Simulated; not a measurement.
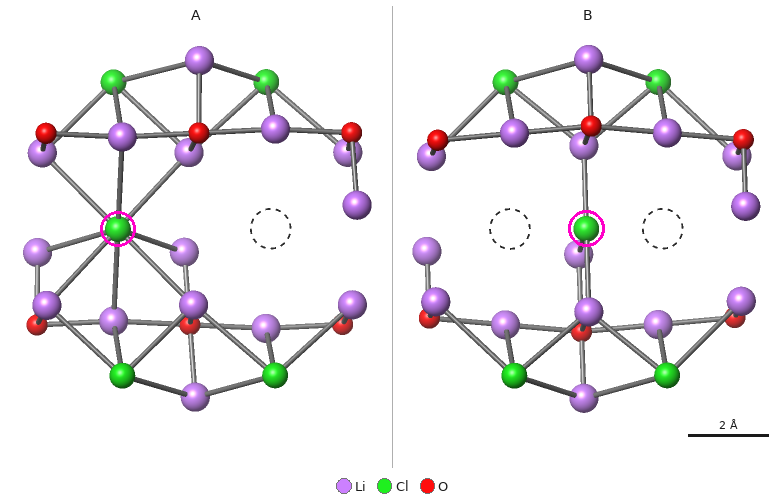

A vacancy jump of chlorine in Li$_{3}$ClO (Pm-3m phase), in a cell of charge +1 (on a uniform background) with 19 atoms, whose images lie 6.7 Å apart. One frame is the relaxed vacancy; in the other the neighbouring Cl atom (ringed) was set half-way along its jump of 3.84 Å and all atoms were relaxed in the symmetry of that start. Dashed circles mark empty sites. A ball-and-stick model of the slice 3.8 Å thick through the jump, out to 4.7 Å from its middle, seen across the jump.

The calculation used DFT PBEsol, scalar-relativistic, plane waves, PAW. Settings: plane-wave cutoff 420 eV; k-point mesh 4 × 4 × 4; occupations gaussian; smearing width 0.05 eV; no spin polarisation; atoms relaxed in a fixed cell; force threshold 0.02 eV/Å.

Which frame is the half-way one, and how far apart are the two in energy?

Frame B is the half-way start after relaxation. It lies 1.65 eV above the relaxed vacancy. The atom stays half-way, on the straight line. The symmetry of the start was kept and can hold it there, so for a path with one hump at the middle this is the barrier or an upper bound to it. There it has 4 Li as nearest neighbours, the closest at 2.17 Å. The gap on the mesh is 2.55 eV with the relaxed vacancy and 3.26 eV half-way.

Limits of the set-up: the periodic images lie only 6.7 Å apart, so the values are limited by the cell's size; the cell is charged, on a uniform background, and energies carry no finite-size correction.

Run times: of two of the runs behind this (PBEsol relaxation; inputs of 19 atoms), the shorter took 8.3 s of wall time and the longer 20 s, on 4 threads of Arm Neoverse V2. Launch command: `dft run input.yaml --threads 4 --pin off --max-ram 9216MiB --backend cpu --events-out ev --progress --plain --runs-dir out`. The hosts were shared with other jobs. The program was a development build.
